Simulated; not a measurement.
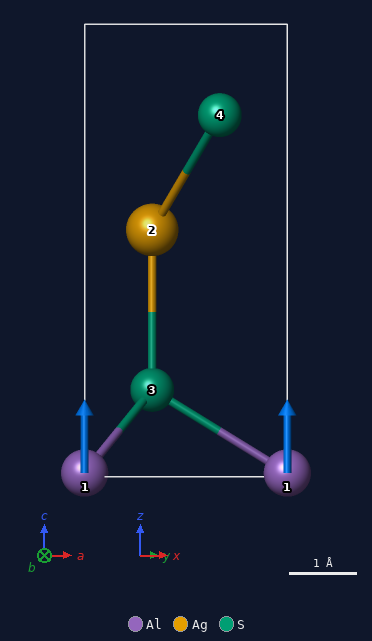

A scan of crystalline AlAgS₂ (P3m1): the whole Al sublattice is shifted rigidly, along Cartesian [0 0 1], all else fixed. The picture shows the reference cell. The blue arrows give the direction of positive displacement. A ball-and-stick model of the cell of the calculation, seen along the b axis.

Level of theory: DFT PBEsol, scalar-relativistic, plane waves, PAW. Settings: plane-wave cutoff 420 eV; k-point mesh 9 × 9 × 4; occupations gaussian; smearing width 0.05 eV; no spin polarisation. Energies (free energies at the smearing named) are counted from the relaxed crystal.

```
CELL_PARAMETERS angstrom
3.49571 0.00000 0.00000
-1.74785 3.02737 0.00000
0.00000 0.00000 6.75353
ATOMIC_POSITIONS crystal
Al 0.00000 0.00000 0.00798
Ag 0.33333 0.66667 0.54567
S 0.33333 0.66667 0.19185
S 0.66667 0.33333 0.79950
```

**What energies does the calculation give (the displacement: −0.500, −0.250, 0.000, 0.125, 0.375 Å)?**

```tsv
displacement (Å)	ΔE (meV/cell)
−0.500	1575
−0.250	418
0.000	0
0.125	104
0.375	877
```

The lowest computed point lies at the displacement 0.00 Å (0 meV/cell). A fit over the points gives a curvature at zero of about 13 eV/Å² per cell. At the highest point the shortest interatomic distance is 2.21 Å, against 2.37 Å in the reference. The distortion keeps the space group P3m1. The band gap on the mesh, 1.82 eV in the reference, closes at −0.50 Å.

Cost: 5 of the runs behind this (PBEsol single point; inputs of 4 atoms) took 7.3 to 10 s of wall time each (median 7.7 s), on one thread (processor not recorded). The program was a development build.
